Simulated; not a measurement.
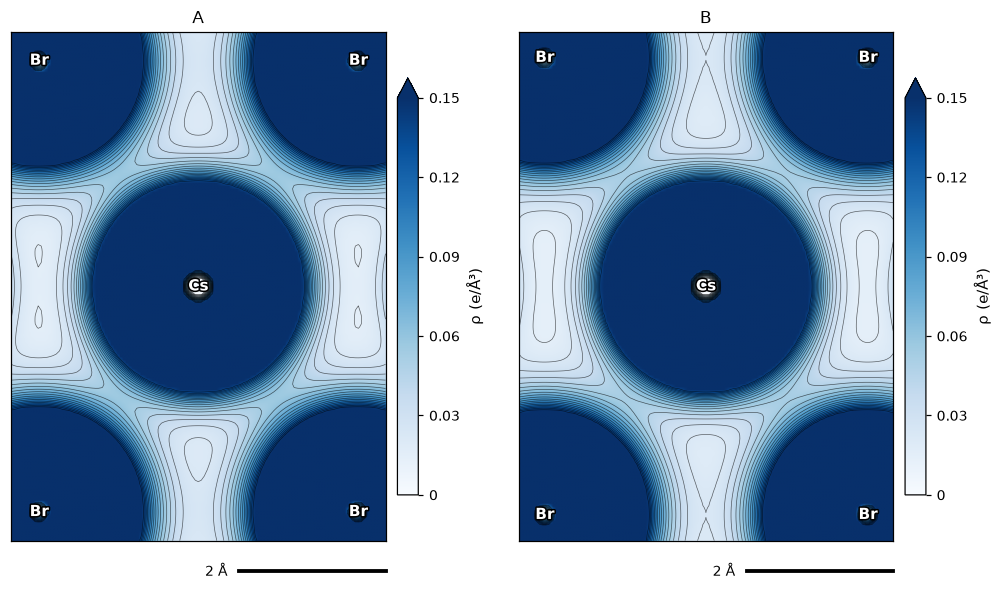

CsBr. The valence electron density of two cells that differ in size, on the (110) plane of each (indices in the axes of the calculation cell), at one length scale and on one colour scale; one has 41.3 and the other 42.9 Å³ an atom.

The calculation used an electronic-structure code, Kohn-Sham DFT of a periodic cell, PBE, built-in PAW.

Core electrons are frozen (PAW), and the valence fields are smoothed inside the atomic spheres.

Q: Which is the denser cell? Describe the effect of the change.

A: Panel A is the smaller cell, by 4 % in volume. From the larger cell to the smaller, the shortest Cs–Br contact goes from 3.82 to 3.77 Å, and the density at its midpoint from 0.05 to 0.06 e/Å³; the pressure goes from −0.2 to 0.3 GPa; the Kohn–Sham gap goes from 4.2 eV to 4.3 eV.

Of two timed runs behind this (PBE single point; inputs of 2 atoms), the shorter took 0.78 s of wall time and the longer 0.81 s, on 2 threads of Intel Xeon Platinum 8488C (Sapphire Rapids). The hosts were shared with other jobs. The program was a development build.
